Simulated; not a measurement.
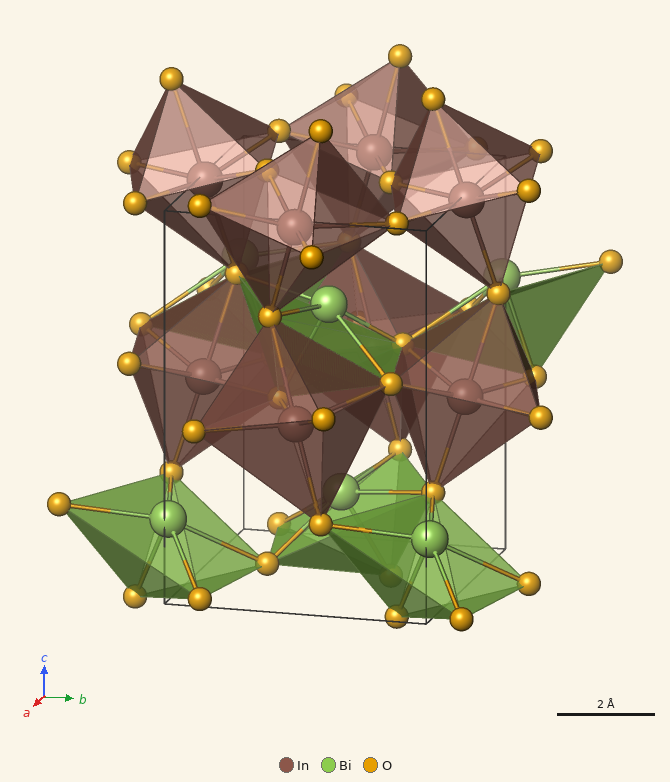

*The input geometry (polyhedral view of the cell of the calculation, seen slightly off an axis; polyhedra are completed across the faces of the cell). An atom can appear more than once, as a periodic image.*

Band-structure calculation, with input and output: InBiO3 (part 1 of 2)

InBiO3 (Pna2₁, 20 atoms in the cell), computed with DFT, PBE with spin-orbit coupling, plane waves, PAW.

The structure derives from a Materials Project entry. The geometry comes from this level: r2SCAN. Figures and captions count atoms from 1; the log counts them from 0 in places.

**Input file**
```yaml
crystal:
  lattice:
    - [5.964990201, 0.0, 0.0]
    - [0.0, 5.6235655823, 0.0]
    - [0.0, 0.0, 8.4374341199]
  atoms:
    - { symbol: In, position: [0.5022235821, 0.9976400306, 0.483372856] }
    - { symbol: In, position: [0.4977764179, 0.0023599694, 0.983372856] }
    - { symbol: In, position: [0.9977764179, 0.4976400306, 0.983372856] }
    - { symbol: In, position: [0.0022235821, 0.5023599694, 0.483372856] }
    - { symbol: Bi, position: [0.9380843316, 0.9950726201, 0.204182852] }
    - { symbol: Bi, position: [0.4380843316, 0.5049273799, 0.204182852] }
    - { symbol: Bi, position: [0.5619156684, 0.4950726201, 0.704182852] }
    - { symbol: Bi, position: [0.0619156684, 0.0049273799, 0.704182852] }
    - { symbol: O, position: [0.7953361164, 0.8029539786, 0.5615784176] }
    - { symbol: O, position: [0.4543201563, 0.1109734148, 0.7422881015] }
    - { symbol: O, position: [0.5456798437, 0.8890265852, 0.2422881015] }
    - { symbol: O, position: [0.1671118311, 0.1630827668, 0.4788787729] }
    - { symbol: O, position: [0.3328881689, 0.6630827668, 0.9788787729] }
    - { symbol: O, position: [0.6671118311, 0.3369172332, 0.4788787729] }
    - { symbol: O, position: [0.8328881689, 0.8369172332, 0.9788787729] }
    - { symbol: O, position: [0.0456798437, 0.6109734148, 0.2422881015] }
    - { symbol: O, position: [0.2046638836, 0.1970460214, 0.0615784176] }
    - { symbol: O, position: [0.2953361164, 0.6970460214, 0.5615784176] }
    - { symbol: O, position: [0.9543201563, 0.3890265852, 0.7422881015] }
    - { symbol: O, position: [0.7046638836, 0.3029539786, 0.0615784176] }
kpoints:
  mp_grid: { grid: [4, 4, 4] }
  band_path:
    path:
      - [0.0, 0.0, 0.0]
      - [0.5, 0.0, 0.0]
      - [0.5, 0.5, 0.0]
      - [0.0, 0.5, 0.0]
      - [0.0, 0.0, 0.5]
      - [0.5, 0.0, 0.5]
      - [0.5, 0.5, 0.5]
      - [0.0, 0.5, 0.5]
      - [0.25, 0.0, 0.0]
    npoints: 1
hamiltonian:
  xc: pbe
scf:
  occupations: { method: fixed }
  n_extra_bands: 18
magnetization:
  noncollinear: true
  spin_orbit: true
output:
  forces: true
  stress: true
  eigenvalues: true
```

Hardware: 1 × NVIDIA H100 80GB HBM3, 2 threads of AMD EPYC (Zen 3), 1656 GiB of memory available, shared host.

**Log**
```
scf.n_extra_bands = 18 over 184 filled bands (N_el = 184.0): the run solves 202 bands
Engine: dft, x86_64-unknown-linux-gnu
Pseudopotentials: kind: paw_fr
Pseudopotential: In, paw_fr, valence charge 13, recommended cutoff 420 eV (normal), In.paw#standard-fr
Pseudopotential: Bi, paw_fr, valence charge 15, recommended cutoff 420 eV (normal), Bi.paw#standard-fr
Pseudopotential: O, paw_fr, valence charge 6, recommended cutoff 420 eV (normal), O.paw#standard-fr
Functional definition: PBE
  parameter kappa = 0.804
  parameter beta = 0.06672455060314922
  exchange = pbe_x(kappa = kappa, mu = beta*pi^2/3)
  correlation = pbe_c(beta = beta)
non-collinear run that drives no moment, with spin-orbit: no starting moment large enough to seed its density (crystal.atoms[].spin), no starting occupations that ask for one, no magnetisation constraint and no magnetic field, so the semilocal B_xc is pinned to zero
Crystal: 20 atoms, lattice volume = 283.030 Å³
Basis set: ecut = 420 eV, 5529 PW (Γ), exchange–correlation on 80×80×120 points (8 copies of the dense FFT grid, shifted against one another)
Bands: 202, of which v1, the nominal top of the filled ones, is band 184 counted from 1 (183 counted from 0)
Symmetry: 4 space group operations + 4 with time reversal
Magnetic group: BNS 33.145 (UNI 243), of the structure as read, at distance tolerance 6.6e-5 Å
k-points: 27 of 64 (time reversal used)
Projection manifold: j_resolved (fully-relativistic pseudo-atomic orbitals)
Non-local potential: In, projectors of the file, l = 0: 2, l = 1: 4, l = 2: 4, l = 3: 4
Non-local potential: Bi, projectors of the file, l = 0: 2, l = 1: 4, l = 2: 4, l = 3: 4
Non-local potential: O, projectors of the file, l = 0: 2, l = 1: 4, l = 2: 2
PAW form: soft (Blöchl's): semilocal exchange-correlation on the pseudo side does not see the compensation charge
PAW one-centre angular grid: In, 590 points (default); XC on 64 Gauss nodes
PAW one-centre angular grid: Bi, 590 points (default); XC on 96 Gauss nodes
PAW one-centre angular grid: O, 110 points (default); XC on 64 Gauss nodes
Initial density: superposition of atomic densities (chi_scale 0.1, normalization cell, long waves kept (reshape's long-wave potential 0.01 eV rms))
Initial wavefunctions: pseudopotential atomic-orbital guess
Functional: x = pbe(κ = 0.804, μ = 0.2195149727645171), c = pbe(β = 0.06672455060314922)
SCF iter   1: F=—  HF=-78959.349453 eV  |F-HF|=—  |Δ(HF+E_count)|=         —  Δρ=6.13e-2  dr2=8.51e0  dr2_m=0.00e0 (ungated)  ethr=3.10e-3  |M|=0.00e0 ∫|m|=0.00e0 μB  |m|>n=0.0e0 m-floor=0.0e0 τ_xc=0.0e0  β_m=0.30  ⟨swp⟩=5.0  Hψ=21468  notcnv=0  defer=363
preconditioner: auto → Resta (q_TF=auto, 2.539 Å⁻¹)  ε∞=4.7  [insulator: Δε(μ)=2.834 eV  Ē_g=15.657 eV  n_scr=82 (ndim 8)  ℏωp=29.9 eV  f_vac=0.000  ε∞_Penn≈4.7]
spin=Noncollinear: Resta preconditioning applied to the charge; magnetization (m_x, m_y, m_z) channels mix plain (no charge-response kernel on spin).
SCF iter   2: F=—  HF=-78958.092856 eV  |F-HF|=—  |Δ(HF+E_count)|=    1.26e0  Δρ=4.20e-2  dr2=3.73e0  dr2_m=0.00e0 (ungated)  ethr=3.10e-3  |M|=0.00e0 ∫|m|=0.00e0 μB  |m|>n=0.0e0 m-floor=0.0e0 τ_xc=0.0e0  β_m=0.57  ⟨swp⟩=2.0  Hψ=6759  notcnv=0  defer=369
SCF iter   3: F=—  HF=-78957.293624 eV  |F-HF|=—  |Δ(HF+E_count)|=   7.99e-1  Δρ=9.26e-3  dr2=3.04e-1  dr2_m=0.00e0 (ungated)  ethr=2.03e-3  |M|=0.00e0 ∫|m|=0.00e0 μB  |m|>n=0.0e0 m-floor=0.0e0 τ_xc=0.0e0  β_m=0.58  ⟨swp⟩=2.0  Hψ=8551  notcnv=0  defer=346
SCF iter   4: F=—  HF=-78957.272384 eV  |F-HF|=—  |Δ(HF+E_count)|=   2.12e-2  Δρ=3.82e-3  dr2=3.32e-2  dr2_m=0.00e0 (ungated)  ethr=1.65e-4  |M|=0.00e0 ∫|m|=0.00e0 μB  |m|>n=0.0e0 m-floor=0.0e0 τ_xc=0.0e0  β_m=0.75  ⟨swp⟩=2.0  Hψ=7485  notcnv=0  defer=377
SCF iter   5: F=—  HF=-78957.290229 eV  |F-HF|=—  |Δ(HF+E_count)|=   1.78e-2  Δρ=2.02e-3  dr2=1.13e-2  dr2_m=0.00e0 (ungated)  ethr=1.80e-5  |M|=0.00e0 ∫|m|=0.00e0 μB  |m|>n=0.0e0 m-floor=0.0e0 τ_xc=0.0e0  β_m=0.71  ⟨swp⟩=2.4  Hψ=7944  notcnv=0  defer=378
SCF iter   6: F=—  HF=-78957.289610 eV  |F-HF|=—  |Δ(HF+E_count)|=   6.19e-4  Δρ=9.68e-4  dr2=2.54e-3  dr2_m=0.00e0 (ungated)  ethr=6.16e-6  |M|=0.00e0 ∫|m|=0.00e0 μB  |m|>n=0.0e0 m-floor=0.0e0 τ_xc=0.0e0  β_m=0.70  ⟨swp⟩=2.0  Hψ=8957  notcnv=0  defer=377
SCF iter   7: F=—  HF=-78957.289767 eV  |F-HF|=—  |Δ(HF+E_count)|=   1.58e-4  Δρ=2.86e-4  dr2=2.40e-4  dr2_m=0.00e0 (ungated)  ethr=1.38e-6  |M|=0.00e0 ∫|m|=0.00e0 μB  |m|>n=0.0e0 m-floor=0.0e0 τ_xc=0.0e0  β_m=0.85  ⟨swp⟩=2.0  Hψ=7037  notcnv=0  defer=378
SCF iter   8: F=—  HF=-78957.289655 eV  |F-HF|=—  |Δ(HF+E_count)|=   1.13e-4  Δρ=4.52e-5  dr2=6.68e-6  dr2_m=0.00e0 (ungated)  ethr=1.30e-7  |M|=0.00e0 ∫|m|=0.00e0 μB  |m|>n=0.0e0 m-floor=0.0e0 τ_xc=0.0e0  β_m=0.92  ⟨swp⟩=2.0  Hψ=8601  notcnv=0  defer=289
SCF iter   9: F=—  HF=-78957.289834 eV  |F-HF|=—  |Δ(HF+E_count)|=   1.79e-4  Δρ=1.23e-5  dr2=4.70e-7  dr2_m=0.00e0 (ungated)  ethr=3.63e-9  |M|=0.00e0 ∫|m|=0.00e0 μB  |m|>n=0.0e0 m-floor=0.0e0 τ_xc=0.0e0  β_m=0.90  ⟨swp⟩=2.0  Hψ=9338  notcnv=0  defer=289
SCF iter  10: F=—  HF=-78957.289834 eV  |F-HF|=—  |Δ(HF+E_count)|=   1.82e-7  Δρ=1.23e-5  dr2=3.77e-7  dr2_m=0.00e0 (ungated)  ethr=5.43e-11  |M|=0.00e0 ∫|m|=0.00e0 μB  |m|>n=0.0e0 m-floor=0.0e0 τ_xc=0.0e0  β_m=0.71  ⟨swp⟩=12.4  Hψ=32414  notcnv=0
SCF iter  11: F=-78957.289834 eV  HF=-78957.289834 eV  |F-HF|=5.56e-9  |Δ(HF+E_count)|=   6.31e-8  Δρ=1.78e-6  dr2=1.10e-8  dr2_m=0.00e0 (ungated)  ethr=5.43e-11  |M|=0.00e0 ∫|m|=0.00e0 μB  |m|>n=0.0e0 m-floor=0.0e0 τ_xc=0.0e0  ⟨swp⟩=2.7  Hψ=17366  notcnv=0
SCF 1 converged in 11 iterations: F = -78957.289834 eV  dr2 = 1.10e-8
  greatest PAW one-centre occupation: 0.990 electrons in one spin orbital (limit 2), on the Bi atom at site 7 (counted from 0), in its partial waves of l = 2
```

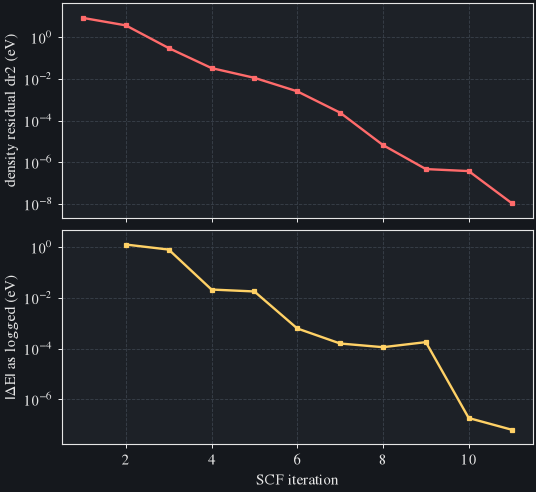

*Convergence of the self-consistent field: density residual dr2 and size of the energy change against the SCF iteration.*

The residual falls at every step.

```
NSCF: frozen V_eff on 9 k-points
SCF converged after 11 iterations
Magnetization: |M| = 0.0000 μB,  M = (+0.0000, +0.0000, +0.0000) μB
Absolute magnetization: 0.0000 μB (∫|m|)
  site 0: m = (+0.0000, +0.0000, +0.0000) μB, |m| = 0.0000 μB  (R = 0.88 Å)
  site 1: m = (+0.0000, +0.0000, +0.0000) μB, |m| = 0.0000 μB  (R = 0.88 Å)
  site 2: m = (+0.0000, +0.0000, +0.0000) μB, |m| = 0.0000 μB  (R = 0.88 Å)
  site 3: m = (+0.0000, +0.0000, +0.0000) μB, |m| = 0.0000 μB  (R = 0.88 Å)
  site 4: m = (+0.0000, +0.0000, +0.0000) μB, |m| = 0.0000 μB  (R = 0.90 Å)
  site 5: m = (+0.0000, +0.0000, +0.0000) μB, |m| = 0.0000 μB  (R = 0.90 Å)
  site 6: m = (+0.0000, +0.0000, +0.0000) μB, |m| = 0.0000 μB  (R = 0.90 Å)
  site 7: m = (+0.0000, +0.0000, +0.0000) μB, |m| = 0.0000 μB  (R = 0.90 Å)
  site 8: m = (+0.0000, +0.0000, +0.0000) μB, |m| = 0.0000 μB  (R = 0.89 Å)
  site 9: m = (+0.0000, +0.0000, +0.0000) μB, |m| = 0.0000 μB  (R = 0.88 Å)
  site 10: m = (+0.0000, +0.0000, +0.0000) μB, |m| = 0.0000 μB  (R = 0.88 Å)
  site 11: m = (+0.0000, +0.0000, +0.0000) μB, |m| = 0.0000 μB  (R = 0.89 Å)
  site 12: m = (+0.0000, +0.0000, +0.0000) μB, |m| = 0.0000 μB  (R = 0.89 Å)
  site 13: m = (+0.0000, +0.0000, +0.0000) μB, |m| = 0.0000 μB  (R = 0.89 Å)
  site 14: m = (+0.0000, +0.0000, +0.0000) μB, |m| = 0.0000 μB  (R = 0.89 Å)
  site 15: m = (+0.0000, +0.0000, +0.0000) μB, |m| = 0.0000 μB  (R = 0.88 Å)
  site 16: m = (+0.0000, +0.0000, +0.0000) μB, |m| = 0.0000 μB  (R = 0.89 Å)
  site 17: m = (+0.0000, +0.0000, +0.0000) μB, |m| = 0.0000 μB  (R = 0.89 Å)
  site 18: m = (+0.0000, +0.0000, +0.0000) μB, |m| = 0.0000 μB  (R = 0.88 Å)
  site 19: m = (+0.0000, +0.0000, +0.0000) μB, |m| = 0.0000 μB  (R = 0.89 Å)
Free energy (F): -78957.289834 eV
Harris-Foulkes:  -78957.289834 eV  (|F-HF|=5.56e-9)
Internal energy: -78957.289834 eV  (E = F + TS)
E sigma→0 (E₀):  -78957.289834 eV
Fermi energy:    9.872512 eV
--- Per-component energies (eV) ---
  E_band       = -213.565308
  E_kinetic    = 4293.477032
  E_local      = -13186.070498  (includes V_loc(G=0)·N_el)
  E_nonlocal   = 4323.067779
  E_hartree    = 4643.646157
  E_xc         = -2353.250055
  E_vxc        = -2105.649340  (∫ρ·V_xc dr)
  E_paw        = -61370.204935  (= ΣΔE_a)
  E_vpaw       = -2825.712607  (= ΣTr[D̂ρ^β])
  E_aug_tail   = 0.027417  (compensation charges beyond the density's cutoff)
  E_ewald      = -15307.982732
  E_smearing   = -0.000000  (= −TS)
  E_closure    = 0.000000  (closes the sum)
  Σ components = -78957.289834   (vs F -78957.289834, Δ=0.00e0)
--- Forces (eV/Å), atoms counted from 1 ---
  atom   1  In     0.01744246    -0.00445286    -0.06554063
  atom   2  In    -0.01744246     0.00445286    -0.06554063
  atom   3  In    -0.01744246    -0.00445286    -0.06554063
  atom   4  In     0.01744246     0.00445286    -0.06554063
  atom   5  Bi     0.04745896     0.11405901     0.25425111
  atom   6  Bi     0.04745896    -0.11405901     0.25425111
  atom   7  Bi    -0.04745896     0.11405901     0.25425111
  atom   8  Bi    -0.04745896    -0.11405901     0.25425111
  atom   9  O     -0.01982413    -0.00635833     0.00430631
  atom  10  O      0.00650768    -0.04063626    -0.00593527
  atom  11  O     -0.00650768     0.04063626    -0.00593527
  atom  12  O     -0.01635930    -0.04085624    -0.18706894
  atom  13  O      0.01635930    -0.04085624    -0.18706894
  atom  14  O     -0.01635930     0.04085624    -0.18706894
  atom  15  O      0.01635930     0.04085624    -0.18706894
  atom  16  O     -0.00650768    -0.04063626    -0.00593527
  atom  17  O      0.01982413     0.00635833     0.00430631
  atom  18  O     -0.01982413     0.00635833     0.00430631
  atom  19  O      0.00650768     0.04063626    -0.00593527
  atom  20  O      0.01982413    -0.00635833     0.00430631
  max |Σ_I F_I| component: 5.03e-5 eV/Å
--- Stress (GPa, compression-positive) ---
        5.436994       0.000000       0.000000
        0.000000       5.542110       0.000000
        0.000000       0.000000       5.227199
  P = ⅓ Tr σ = 5.4021 GPa (54.021 kbar)
--- Band table (eV; the first three rows and the last of 27) ---
```

The run behind this (20 atoms in its input) took 15 s of wall time on one NVIDIA H100 GPU, with 2 threads of AMD EPYC 7R13 (Zen 3). The machine was shared, and the program was a development build.
